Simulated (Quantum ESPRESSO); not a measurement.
**Electronic-structure run of AlN (part 1 of 2)**

AlN (F-43m, 2 atoms in the cell), computed with Kohn-Sham DFT of a periodic cell, PBEsol, PseudoDojo 0.4.1 SR PBEsol standard, no spin polarisation (Quantum ESPRESSO 7.5).

The structure derives from a Materials Project entry.

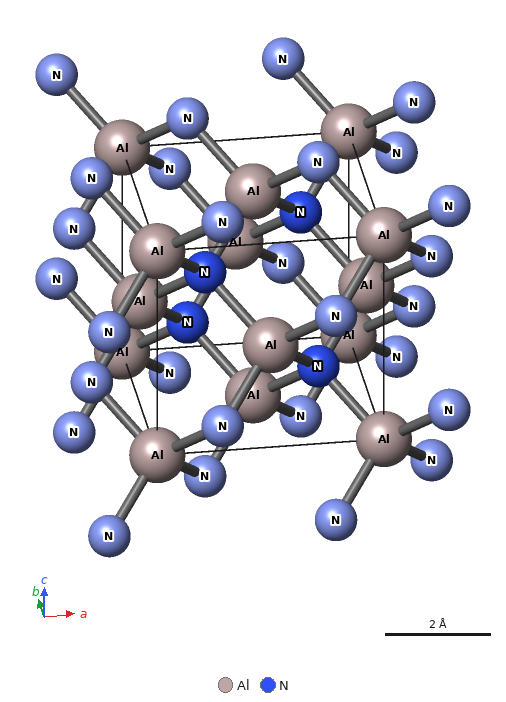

*The structure as given in the input (ball-and-stick view of the cell 4 times as large as that of the calculation, set on its symmetry axes, seen at an oblique angle; neighbours outside the cell are drawn fainter).*

## Input
```
&CONTROL
  calculation = 'scf'
  prefix = 'pwscf'
  outdir = './tmp'
  pseudo_dir = './pseudo'
  tprnfor = .true.
  tstress = .true.
  disk_io = 'low'
/
&SYSTEM
  ibrav = 0
  nat = 2
  ntyp = 2
  ecutwfc = 84
  nbnd = 9
  occupations = 'smearing'
  smearing = 'fd'
  degauss = 0.00367493
/
&ELECTRONS
  conv_thr = 4d-10
  electron_maxstep = 120
  mixing_beta = 0.5
/
ATOMIC_SPECIES
Al    26.9815 Al.upf
N     14.0070 N.upf
CELL_PARAMETERS bohr
   0.0000000000    4.1271496856    4.1271496856
   4.1271496856    0.0000000000    4.1271496856
   4.1271496856    4.1271496856    0.0000000000
ATOMIC_POSITIONS bohr
Al     0.0000000000    0.0000000000    0.0000000000
N      2.0635748428    2.0635748428    2.0635748428
K_POINTS automatic
10 10 10 0 0 0
```

## File bands.in
```
&CONTROL
  calculation = 'bands'
  prefix = 'pwscf'
  outdir = './tmp'
  pseudo_dir = './pseudo'
  disk_io = 'low'
  verbosity = 'high'
/
&SYSTEM
  ibrav = 0
  nat = 2
  ntyp = 2
  ecutwfc = 84
  nbnd = 9
  occupations = 'smearing'
  smearing = 'fd'
  degauss = 0.00367493
/
&ELECTRONS
  conv_thr = 1d-08
  electron_maxstep = 120
  mixing_beta = 0.5
  diago_full_acc = .true.
/
ATOMIC_SPECIES
Al    26.9815 Al.upf
N     14.0070 N.upf
CELL_PARAMETERS bohr
   0.0000000000    4.1271496856    4.1271496856
   4.1271496856    0.0000000000    4.1271496856
   4.1271496856    4.1271496856    0.0000000000
ATOMIC_POSITIONS bohr
Al     0.0000000000    0.0000000000    0.0000000000
N      2.0635748428    2.0635748428    2.0635748428
K_POINTS crystal
60
 0.0000000000  0.0000000000  0.0000000000 1
 0.0625000000  0.0000000000  0.0625000000 1
 0.1250000000  0.0000000000  0.1250000000 1
 0.1875000000  0.0000000000  0.1875000000 1
 0.2500000000  0.0000000000  0.2500000000 1
 0.3125000000  0.0000000000  0.3125000000 1
 0.3750000000  0.0000000000  0.3750000000 1
 0.4375000000  0.0000000000  0.4375000000 1
 0.5000000000  0.0000000000  0.5000000000 1
 0.5000000000  0.0625000000  0.5625000000 1
 0.5000000000  0.1250000000  0.6250000000 1
 0.5000000000  0.1875000000  0.6875000000 1
 0.5000000000  0.2500000000  0.7500000000 1
 0.4375000000  0.3125000000  0.7500000000 1
 0.3750000000  0.3750000000  0.7500000000 1
 0.3375000000  0.3375000000  0.6750000000 1
 0.3000000000  0.3000000000  0.6000000000 1
 0.2625000000  0.2625000000  0.5250000000 1
 0.2250000000  0.2250000000  0.4500000000 1
 0.1875000000  0.1875000000  0.3750000000 1
 0.1500000000  0.1500000000  0.3000000000 1
 0.1125000000  0.1125000000  0.2250000000 1
 0.0750000000  0.0750000000  0.1500000000 1
 0.0375000000  0.0375000000  0.0750000000 1
 0.0000000000  0.0000000000  0.0000000000 1
 0.0625000000  0.0625000000  0.0625000000 1
 0.1250000000  0.1250000000  0.1250000000 1
 0.1875000000  0.1875000000  0.1875000000 1
 0.2500000000  0.2500000000  0.2500000000 1
 0.3125000000  0.3125000000  0.3125000000 1
 0.3750000000  0.3750000000  0.3750000000 1
 0.4375000000  0.4375000000  0.4375000000 1
 0.5000000000  0.5000000000  0.5000000000 1
 0.5250000000  0.4500000000  0.5250000000 1
 0.5500000000  0.4000000000  0.5500000000 1
 0.5750000000  0.3500000000  0.5750000000 1
 0.6000000000  0.3000000000  0.6000000000 1
 0.6250000000  0.2500000000  0.6250000000 1
 0.5833333333  0.2500000000  0.6666666667 1
 0.5416666667  0.2500000000  0.7083333333 1
 0.5000000000  0.2500000000  0.7500000000 1
 0.5000000000  0.2857142857  0.7142857143 1
 0.5000000000  0.3214285714  0.6785714286 1
 0.5000000000  0.3571428571  0.6428571429 1
 0.5000000000  0.3928571429  0.6071428571 1
 0.5000000000  0.4285714286  0.5714285714 1
 0.5000000000  0.4642857143  0.5357142857 1
 0.5000000000  0.5000000000  0.5000000000 1
 0.4821428571  0.4821428571  0.5357142857 1
 0.4642857143  0.4642857143  0.5714285714 1
 0.4464285714  0.4464285714  0.6071428571 1
 0.4285714286  0.4285714286  0.6428571429 1
 0.4107142857  0.4107142857  0.6785714286 1
 0.3928571429  0.3928571429  0.7142857143 1
 0.3750000000  0.3750000000  0.7500000000 1
 0.6250000000  0.2500000000  0.6250000000 1
 0.5937500000  0.1875000000  0.5937500000 1
 0.5625000000  0.1250000000  0.5625000000 1
 0.5312500000  0.0625000000  0.5312500000 1
 0.5000000000  0.0000000000  0.5000000000 1
```

Launched with:
```bash
OMP_NUM_THREADS=1 pw.x -in pw.in > pw.out
OMP_NUM_THREADS=1 pw.x -in bands.in > bands.out
```

## Output
```
This program is part of the open-source Quantum ESPRESSO suite
     for quantum simulation of materials; please cite
         "P. Giannozzi et al., J. Phys.:Condens. Matter 21 395502 (2009);
         "P. Giannozzi et al., J. Phys.:Condens. Matter 29 465901 (2017);
         "P. Giannozzi et al., J. Chem. Phys. 152 154105 (2020);
          URL
     in publications or presentations arising from this work. More details at

     Message from routine setup:
     using ibrav=0 with symmetry is DISCOURAGED, use correct ibrav instead

     G-vector sticks info
     --------------------
     sticks:   dense  smooth     PW     G-vecs:    dense   smooth      PW
     Sum         793     793    241                14553    14553    2445

     Using Slab Decomposition

     bravais-lattice index     =            0
     lattice parameter (alat)  =       5.8367  a.u.
     unit-cell volume          =     140.5985 (a.u.)^3
     number of atoms/cell      =            2
     number of atomic types    =            2
     number of electrons       =         8.00
     number of Kohn-Sham states=            9
     kinetic-energy cutoff     =      84.0000  Ry
     charge density cutoff     =     336.0000  Ry
     scf convergence threshold =      4.0E-10
     mixing beta               =       0.5000
     number of iterations used =            8  plain     mixing
     Exchange-correlation= PBESOL
                           (   1   4  10   8   0   0   0)

     celldm(1)=   5.836671  celldm(2)=   0.000000  celldm(3)=   0.000000
     celldm(4)=   0.000000  celldm(5)=   0.000000  celldm(6)=   0.000000

     crystal axes: (cart. coord. in units of alat)
               a(1) = (   0.000000   0.707107   0.707107 )
               a(2) = (   0.707107   0.000000   0.707107 )
               a(3) = (   0.707107   0.707107   0.000000 )

     reciprocal axes: (cart. coord. in units 2 pi/alat)
               b(1) = ( -0.707107  0.707107  0.707107 )
               b(2) = (  0.707107 -0.707107  0.707107 )
               b(3) = (  0.707107  0.707107 -0.707107 )

     PseudoPot. # 1 for Al read from file:
     Al.upf
     Pseudo is Norm-conserving + core correction, Zval =  3.0
     Generated using ONCVPSP code by D. R. Hamann
     Using radial grid of 1876 points,  6 beta functions with:
                l(1) =   0
                l(2) =   0
                l(3) =   1
                l(4) =   1
                l(5) =   2
                l(6) =   2

     PseudoPot. # 2 for N  read from file:
     N.upf
     Pseudo is Norm-conserving + core correction, Zval =  5.0
     Generated using ONCVPSP code by D. R. Hamann
     Using radial grid of 1058 points,  4 beta functions with:
                l(1) =   0
                l(2) =   0
                l(3) =   1
                l(4) =   1

     atomic species   valence    mass     pseudopotential
     Al                3.00    26.98150     Al( 1.00)
     N                 5.00    14.00700     N ( 1.00)

     24 Sym. Ops. (no inversion) found

   Cartesian axes

     site n.     atom                  positions (alat units)
         1        Al     tau(   1) = (   0.0000000   0.0000000   0.0000000  )
         2        N      tau(   2) = (   0.3535534   0.3535534   0.3535534  )

     number of k points=    47  Fermi-Dirac smearing, width (Ry)=  0.0037
                       cart. coord. in units 2pi/alat
        k(    1) = (   0.0000000   0.0000000   0.0000000), wk =   0.0020000
        k(    2) = (   0.0707107   0.0707107  -0.0707107), wk =   0.0160000
        k(    3) = (   0.1414214   0.1414214  -0.1414214), wk =   0.0160000
        k(    4) = (   0.2121320   0.2121320  -0.2121320), wk =   0.0160000
        k(    5) = (   0.2828427   0.2828427  -0.2828427), wk =   0.0160000
        k(    6) = (  -0.3535534  -0.3535534   0.3535534), wk =   0.0080000
        k(    7) = (   0.1414214  -0.0000000   0.0000000), wk =   0.0120000
        k(    8) = (   0.2121320   0.0707107  -0.0707107), wk =   0.0480000
        k(    9) = (   0.2828427   0.1414214  -0.1414214), wk =   0.0480000
        k(   10) = (   0.3535534   0.2121320  -0.2121320), wk =   0.0480000
        k(   11) = (  -0.2828427  -0.4242641   0.4242641), wk =   0.0480000
        k(   12) = (  -0.2121320  -0.3535534   0.3535534), wk =   0.0480000
        k(   13) = (  -0.1414214  -0.2828427   0.2828427), wk =   0.0480000
        k(   14) = (  -0.0707107  -0.2121320   0.2121320), wk =   0.0480000
        k(   15) = (   0.0000000  -0.1414214   0.1414214), wk =   0.0240000
        k(   16) = (   0.2828427  -0.0000000   0.0000000), wk =   0.0120000
        k(   17) = (   0.3535534   0.0707107  -0.0707107), wk =   0.0480000
        k(   18) = (   0.4242641   0.1414214  -0.1414214), wk =   0.0480000
        k(   19) = (  -0.2121320  -0.4949747   0.4949747), wk =   0.0480000
        k(   20) = (  -0.1414214  -0.4242641   0.4242641), wk =   0.0480000
        k(   21) = (  -0.0707107  -0.3535534   0.3535534), wk =   0.0480000
        k(   22) = (   0.0000000  -0.2828427   0.2828427), wk =   0.0240000
        k(   23) = (   0.4242641   0.0000000  -0.0000000), wk =   0.0120000
        k(   24) = (   0.4949747   0.0707107  -0.0707107), wk =   0.0480000
        k(   25) = (  -0.1414214  -0.5656854   0.5656854), wk =   0.0480000
        k(   26) = (  -0.0707107  -0.4949747   0.4949747), wk =   0.0480000
        k(   27) = (  -0.0000000  -0.4242641   0.4242641), wk =   0.0240000
        k(   28) = (   0.5656854  -0.0000000   0.0000000), wk =   0.0120000
        k(   29) = (  -0.0707107  -0.6363961   0.6363961), wk =   0.0480000
        k(   30) = (   0.0000000  -0.5656854   0.5656854), wk =   0.0240000
        k(   31) = (  -0.7071068   0.0000000   0.0000000), wk =   0.0060000
        k(   32) = (   0.2828427   0.1414214   0.0000000), wk =   0.0480000
        k(   33) = (   0.3535534   0.2121320  -0.0707107), wk =   0.0960000
        k(   34) = (  -0.2828427  -0.4242641   0.5656854), wk =   0.0960000
        k(   35) = (  -0.2121320  -0.3535534   0.4949747), wk =   0.0480000
        k(   36) = (   0.4242641   0.1414214  -0.0000000), wk =   0.0480000
        k(   37) = (  -0.2121320  -0.4949747   0.6363961), wk =   0.0960000
        k(   38) = (  -0.1414214  -0.4242641   0.5656854), wk =   0.0960000
        k(   39) = (  -0.0707107  -0.3535534   0.4949747), wk =   0.0960000
        k(   40) = (   0.0000000  -0.2828427   0.4242641), wk =   0.0480000
        k(   41) = (  -0.1414214  -0.5656854   0.7071068), wk =   0.0480000
        k(   42) = (  -0.0707107  -0.4949747   0.6363961), wk =   0.0960000
        k(   43) = (   0.0000000  -0.4242641   0.5656854), wk =   0.0480000
        k(   44) = (  -0.7071068   0.1414214   0.0000000), wk =   0.0240000
        k(   45) = (  -0.1414214  -0.4242641   0.7071068), wk =   0.0480000
        k(   46) = (  -0.0707107  -0.3535534   0.6363961), wk =   0.0480000
        k(   47) = (  -0.7071068   0.2828427   0.0000000), wk =   0.0240000

     Dense  grid:    14553 G-vectors     FFT dimensions: (  36,  36,  36)

     Initial potential from superposition of free atoms

     starting charge       7.9977, renormalised to       8.0000
     Starting wfcs are    8 randomized atomic wfcs +    1 random wfcs

     Self-consistent Calculation

     iteration #  1     ecut=    84.00 Ry     beta= 0.50
     Davidson diagonalization with overlap
     ethr =  1.00E-02,  avg # of iterations =  6.0

     total energy              =     -25.35962997 Ry
     estimated scf accuracy    <       0.56682516 Ry

     iteration #  2     ecut=    84.00 Ry     beta= 0.50
     Davidson diagonalization with overlap
     ethr =  7.09E-03,  avg # of iterations =  1.8

     total energy              =     -25.51479039 Ry
     estimated scf accuracy    <       0.07139229 Ry

     iteration #  3     ecut=    84.00 Ry     beta= 0.50
     Davidson diagonalization with overlap
     ethr =  8.92E-04,  avg # of iterations =  1.0

     total energy              =     -25.52610233 Ry
     estimated scf accuracy    <       0.00415277 Ry

     iteration #  4     ecut=    84.00 Ry     beta= 0.50
     Davidson diagonalization with overlap
     ethr =  5.19E-05,  avg # of iterations =  2.7

     total energy              =     -25.52669070 Ry
     estimated scf accuracy    <       0.00092854 Ry

     iteration #  5     ecut=    84.00 Ry     beta= 0.50
     Davidson diagonalization with overlap
     ethr =  1.16E-05,  avg # of iterations =  1.9

     total energy              =     -25.52669150 Ry
     estimated scf accuracy    <       0.00010346 Ry

     iteration #  6     ecut=    84.00 Ry     beta= 0.50
     Davidson diagonalization with overlap
     ethr =  1.29E-06,  avg # of iterations =  3.0

     total energy              =     -25.52672407 Ry
     estimated scf accuracy    <       0.00006413 Ry

     iteration #  7     ecut=    84.00 Ry     beta= 0.50
     Davidson diagonalization with overlap
     ethr =  8.02E-07,  avg # of iterations =  1.0

     total energy              =     -25.52672973 Ry
     estimated scf accuracy    <       0.00000300 Ry
```

Timing: the PBEsol band structure behind this (2 atoms in its input) took 22 s of wall time on one thread of Arm Neoverse V2. The host was shared with other jobs.
